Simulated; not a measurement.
# Bi2Ru2O7: band-structure calculation (part 2 of 2)

The same run, continued: Bi2Ru2O7 (Fd-3m, 22 atoms in the cell); DFT r2SCAN, scalar-relativistic, plane waves, PAW, no spin polarisation; cutoff 500 eV, 6×6×6 k-mesh, Gaussian smearing of 0.1 eV. The structure derives from a Materials Project entry.

Geometry of the input (Å; fractional positions):
```
0.0000  5.1894  5.1894
5.1894  0.0000  5.1894
5.1894  5.1894  0.0000
Bi 0.6250  0.6250  0.1250
Bi 0.6250  0.1250  0.6250
Bi 0.1250  0.6250  0.6250
Bi 0.6250  0.6250  0.6250
Ru 0.1250  0.1250  0.6250
Ru 0.1250  0.6250  0.1250
Ru 0.6250  0.1250  0.1250
Ru 0.1250  0.1250  0.1250
O  0.7500  0.7500  0.7500
O  0.5000  0.5000  0.5000
O  0.0478  0.4522  0.0478
O  0.7978  0.2022  0.7978
O  0.0478  0.0478  0.4522
O  0.4522  0.0478  0.0478
O  0.0478  0.4522  0.4522
O  0.4522  0.4522  0.0478
O  0.4522  0.0478  0.4522
O  0.2022  0.7978  0.7978
O  0.7978  0.2022  0.2022
O  0.2022  0.7978  0.2022
O  0.7978  0.7978  0.2022
O  0.2022  0.2022  0.7978
```

**What the program printed, continued**
```
  k-point 1: bands = ["-63.3011", "-63.2992", "-63.2991", "-63.2991", "-32.6005", "-32.6005", "-32.5948", "-32.5941", "-32.5941", "-32.5730", "-32.5730", "-32.5714", "-32.3272", "-32.2891", "-32.2870", "-32.2870", "-12.6658", "-12.0939", "-12.0741", "-12.0741", "-12.0636", "-12.0636", "-12.0247", "-12.0150", "-12.0150", "-11.9970", "-11.9828", "-11.9828", "-11.9819", "-11.9819", "-11.9692", "-11.9692", "-11.9671", "-11.9305", "-11.9305", "-11.9228", "-8.8235", "-8.5104", "-7.7031", "-7.6605", "-7.6605", "-7.4522", "-7.2870", "-7.2870", "-7.2841", "-7.2841", "-7.1098", "-7.1098", "-7.0734", "-6.8010", "0.7010", "0.7010", "0.7451", "2.2468", "4.9989", "4.9989", "5.1403", "5.1403", "5.1534", "5.2662", "5.3578", "5.4940", "5.4940", "6.3068", "6.3068", "6.4949", "6.8272", "6.8331", "6.8331", "6.9582", "7.2088", "7.3891", "7.3891", "7.5871", "7.5871", "7.7862", "7.7862", "7.8056", "8.0318", "8.1372", "8.1372", "8.4100", "8.4100", "8.5983", "8.8088", "8.8243", "8.8243", "8.9540", "9.0645", "9.0645", "9.3029", "9.3911", "9.3911", "9.4936", "9.7350", "9.7350", "11.1513", "11.1513", "11.4596", "11.4596", "11.5310", "11.8269", "11.9464", "11.9464", "12.5342", "13.1958", "13.1958", "13.2890", "14.3458", "14.8702", "14.8702", "15.2137", "15.2363", "15.2363", "15.6852", "15.6852", "15.9121", "15.9175", "15.9175", "17.1140", "17.1140", "17.1251", "17.3490", "17.3490", "17.5592", "18.3797", "18.7111", "18.7111", "20.1522", "20.2185", "20.5600", "20.5600", "21.0595", "22.8774", "22.8774", "23.3447", "23.7506", "23.7506", "24.6038", "24.8093", "25.2038", "25.2038", "25.3293", "25.9503", "25.9503", "26.1643", "26.3233", "26.3233", "26.8417", "26.8417", "27.2409", "27.5122", "27.6825", "27.6825", "27.7620", "28.0126", "28.0126", "28.1123", "28.5435"]
  k-point 2: bands = ["-63.3009", "-63.2995", "-63.2991", "-63.2991", "-32.5993", "-32.5993", "-32.5944", "-32.5908", "-32.5908", "-32.5772", "-32.5772", "-32.5714", "-32.3221", "-32.2946", "-32.2872", "-32.2872", "-12.5962", "-12.1639", "-12.0701", "-12.0701", "-12.0467", "-12.0467", "-12.0383", "-12.0084", "-12.0084", "-12.0037", "-11.9858", "-11.9858", "-11.9818", "-11.9818", "-11.9727", "-11.9727", "-11.9671", "-11.9498", "-11.9498", "-11.9227", "-8.6841", "-8.4805", "-7.8930", "-7.6601", "-7.6601", "-7.4230", "-7.3192", "-7.3192", "-7.2973", "-7.2973", "-7.0710", "-7.0710", "-7.0670", "-6.8333", "0.7678", "0.7678", "0.9191", "2.0686", "4.8859", "4.8859", "5.1949", "5.1949", "5.2225", "5.3073", "5.7167", "5.7508", "5.7508", "6.0522", "6.0522", "6.3779", "6.5687", "6.5687", "6.6101", "7.1211", "7.2228", "7.2228", "7.2698", "7.3215", "7.3215", "7.5462", "7.6808", "7.8068", "7.8068", "8.1987", "8.1987", "8.4743", "8.4743", "8.6280", "8.9950", "8.9969", "8.9969", "9.1261", "9.2864", "9.2864", "9.3385", "9.4316", "9.4316", "9.4491", "10.0036", "10.0036", "11.3098", "11.3098", "11.4918", "11.6148", "11.6148", "11.7188", "11.9657", "11.9657", "12.4859", "12.8320", "12.8320", "13.1743", "14.3836", "14.8688", "14.8688", "15.0396", "15.0396", "15.3351", "15.9558", "15.9558", "16.0223", "16.0223", "16.1905", "16.9066", "16.9066", "17.0282", "17.1349", "17.1349", "17.7057", "17.7064", "18.7685", "18.7685", "19.8540", "20.7472", "20.9016", "20.9016", "21.3021", "22.2950", "22.2950", "23.2192", "24.0092", "24.0092", "24.2541", "24.7510", "25.1838", "25.1838", "25.4274", "25.4274", "25.7330", "26.0725", "26.1836", "26.1836", "26.5787", "26.5787", "26.8258", "27.4547", "27.4547", "27.6920", "28.0014", "28.1960", "28.1960", "28.5339", "28.7938"]
  k-point 15: bands = ["-63.3002", "-63.3002", "-63.2991", "-63.2991", "-32.5972", "-32.5972", "-32.5908", "-32.5908", "-32.5841", "-32.5841", "-32.5777", "-32.5777", "-32.3084", "-32.3084", "-32.2877", "-32.2877", "-12.3909", "-12.3909", "-12.0528", "-12.0528", "-12.0322", "-12.0322", "-12.0211", "-12.0211", "-12.0019", "-12.0019", "-11.9912", "-11.9912", "-11.9814", "-11.9814", "-11.9746", "-11.9746", "-11.9723", "-11.9723", "-11.9526", "-11.9526", "-8.4235", "-8.4235", "-7.9783", "-7.9783", "-7.6117", "-7.6117", "-7.2922", "-7.2922", "-7.2019", "-7.2019", "-7.1006", "-7.1006", "-6.9461", "-6.9461", "0.7981", "0.7981", "1.5430", "1.5430", "5.0061", "5.0061", "5.0989", "5.0989", "5.4599", "5.4599", "5.6517", "5.6517", "5.9949", "5.9949", "6.1914", "6.1914", "6.2545", "6.2545", "6.7034", "6.7034", "6.8985", "6.8985", "7.1147", "7.1147", "7.5335", "7.5335", "7.7693", "7.7693", "7.9319", "7.9319", "8.3646", "8.3646", "8.8224", "8.8224", "9.0275", "9.0275", "9.1153", "9.1153", "9.2282", "9.2282", "9.5087", "9.5087", "9.7475", "9.7475", "10.0765", "10.0765", "11.5113", "11.5113", "11.6748", "11.6748", "11.8198", "11.8198", "12.0431", "12.0431", "12.3871", "12.3871", "12.6162", "12.6162", "14.4588", "14.4588", "15.0417", "15.0417", "15.4488", "15.4488", "15.6612", "15.6612", "16.3500", "16.3500", "16.6826", "16.6826", "16.7807", "16.7807", "17.0426", "17.0426", "17.3254", "17.3254", "18.7425", "18.7425", "20.3797", "20.3797", "21.3441", "21.3441", "21.6452", "21.6452", "22.6122", "22.6122", "23.0745", "23.0745", "24.5723", "24.5723", "25.0330", "25.0330", "25.9244", "25.9244", "26.2786", "26.2786", "26.4866", "26.4866", "26.7788", "26.7788", "27.3012", "27.3012", "27.5726", "27.5726", "28.0017", "28.0017", "28.3929", "28.3929", "28.5153"]
--- Löwdin populations: 22 sites ---
  site symbol       q [e]
     0     Bi     13.5201
     1     Bi     13.5201
     2     Bi     13.5201
     3     Bi     13.5201
     4     Ru     14.7404
     5     Ru     14.7404
     6     Ru     14.7404
     7     Ru     14.7404
     8      O      6.8681
     9      O      6.8681
    10      O      6.7009
    11      O      6.7009
    12      O      6.7009
    13      O      6.7009
    14      O      6.7009
    15      O      6.7009
    16      O      6.7009
    17      O      6.7009
    18      O      6.7009
    19      O      6.7009
    20      O      6.7009
    21      O      6.7009
  spilling = 0.003897 (of n_electrons = 208.000000)
```

**File populations.tsv**
```
# site	symbol	l	j	q
# orbitals = lowdin
# n_electrons = 208.000000
# spilling = 0.003897
0	Bi	0_6S	-	1.903347
0	Bi	1_6P	-	1.618801
0	Bi	2_5D	-	9.997922
1	Bi	0_6S	-	1.903347
1	Bi	1_6P	-	1.618801
1	Bi	2_5D	-	9.997922
2	Bi	0_6S	-	1.903347
2	Bi	1_6P	-	1.618801
2	Bi	2_5D	-	9.997922
3	Bi	0_6S	-	1.903347
3	Bi	1_6P	-	1.618801
3	Bi	2_5D	-	9.997922
4	Ru	0_4S	-	1.978076
4	Ru	0_5S	-	0.429404
4	Ru	1_4P	-	5.993138
4	Ru	2_4D	-	6.339803
5	Ru	0_4S	-	1.978076
5	Ru	0_5S	-	0.429404
5	Ru	1_4P	-	5.993138
5	Ru	2_4D	-	6.339803
6	Ru	0_4S	-	1.978076
6	Ru	0_5S	-	0.429404
6	Ru	1_4P	-	5.993138
6	Ru	2_4D	-	6.339803
7	Ru	0_4S	-	1.978076
7	Ru	0_5S	-	0.429404
7	Ru	1_4P	-	5.993138
7	Ru	2_4D	-	6.339803
8	O	0_2S	-	1.808722
8	O	1_2P	-	5.059363
9	O	0_2S	-	1.808722
9	O	1_2P	-	5.059363
10	O	0_2S	-	1.810843
10	O	1_2P	-	4.890098
11	O	0_2S	-	1.810843
11	O	1_2P	-	4.890098
12	O	0_2S	-	1.810843
12	O	1_2P	-	4.890098
13	O	0_2S	-	1.810843
13	O	1_2P	-	4.890098
14	O	0_2S	-	1.810843
14	O	1_2P	-	4.890098
15	O	0_2S	-	1.810843
15	O	1_2P	-	4.890098
16	O	0_2S	-	1.810843
16	O	1_2P	-	4.890098
17	O	0_2S	-	1.810843
17	O	1_2P	-	4.890098
18	O	0_2S	-	1.810843
18	O	1_2P	-	4.890098
19	O	0_2S	-	1.810843
19	O	1_2P	-	4.890098
20	O	0_2S	-	1.810843
20	O	1_2P	-	4.890098
21	O	0_2S	-	1.810843
21	O	1_2P	-	4.890098
```

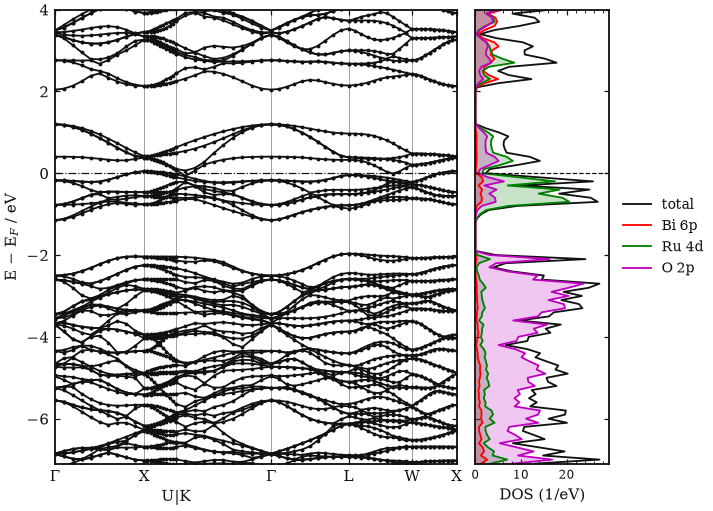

Band structure along Γ–X–U|K–Γ–L–W–X and density of states (projected on Löwdin-orthogonalised atomic shells), with energies from the Fermi level. Bands cross the Fermi level: a metal at this level of theory.

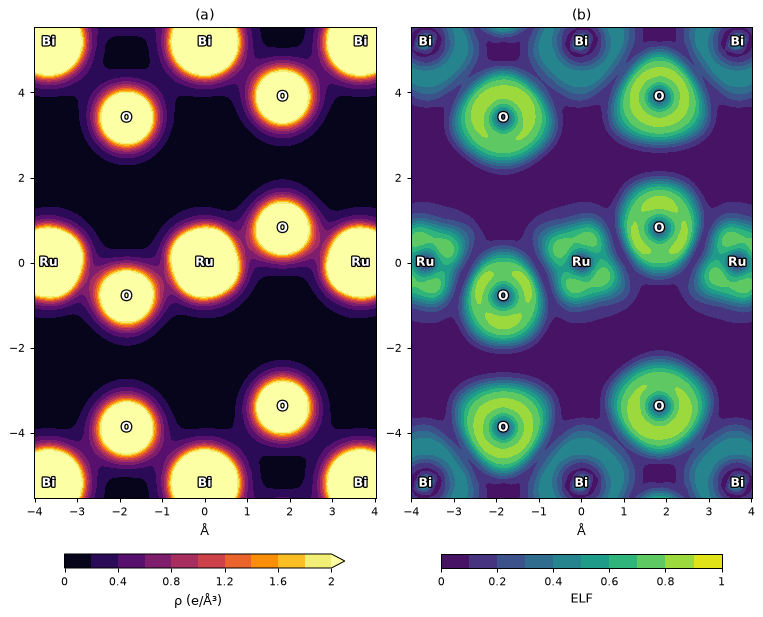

(a) valence charge density (pseudo); (b) ELF on the (011̄) plane of the calculation cell. Atoms in the plane: Bi, Ru and O. Ru–O (2.00 Å): the density is about 0.78 e/Å³ at the midpoint; the ELF is about 0.15 at the midpoint; a polar contact without a shared pair, in a metal. Bi–O (2.25 Å): ρ at the midpoint is about 0.54 e/Å³; the ELF peaks at about 0.80 in the valence shell of O, 0.6 Å from its nucleus, and drops to about 0.20 between the two atoms; a polar contact without a shared pair, in a metal. Bi–O (2.57 Å): ρ at the midpoint is about 0.3 e/Å³; the ELF is about 0.20 at the midpoint (no shared pair; the contact is polar). Away from the nuclei the density in this plane falls to 0.02 e/Å³ at its lowest. The strong features right at Bi and Ru lie inside the PAW spheres (semicore, d or f shells) and say nothing about bonding. In a PAW calculation such maps are meaningful between the atoms, not at the nuclei.

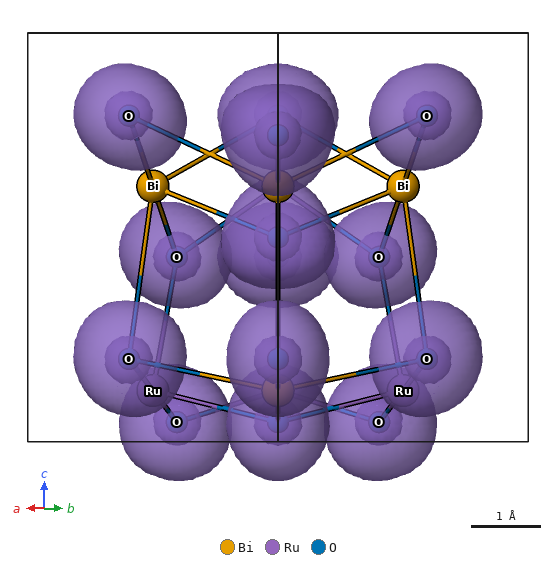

Isosurface of the ELF at 0.7 (purple), seen along [110]. Only the valence region is drawn (cores and ρ < 0.01 e/Å³ removed). Sticks mark near contacts. The outline is the calculation cell. Along the contacts the grid gives the following. Ru–O (2.00 Å): the ELF is about 0.15 at the midpoint (a polar contact without a shared pair, in a metal). Bi–O (2.25 Å): the ELF peaks at about 0.80 in the valence shell of O, 0.6 Å from its nucleus, and drops to about 0.20 between the two atoms; no shared pair; the contact is polar.

The r2SCAN single point behind this (22 atoms in its input) needed 67 s (wall time) on 8 threads of Intel Xeon at 2.7 GHz, with a peak memory of 3.9 GiB. Command: `dft run input.yaml --threads 8 --pin off --max-ram 22528MiB --backend cpu --events-out ev --progress --plain --runs-dir out`. The host was shared, and the program was a development build.
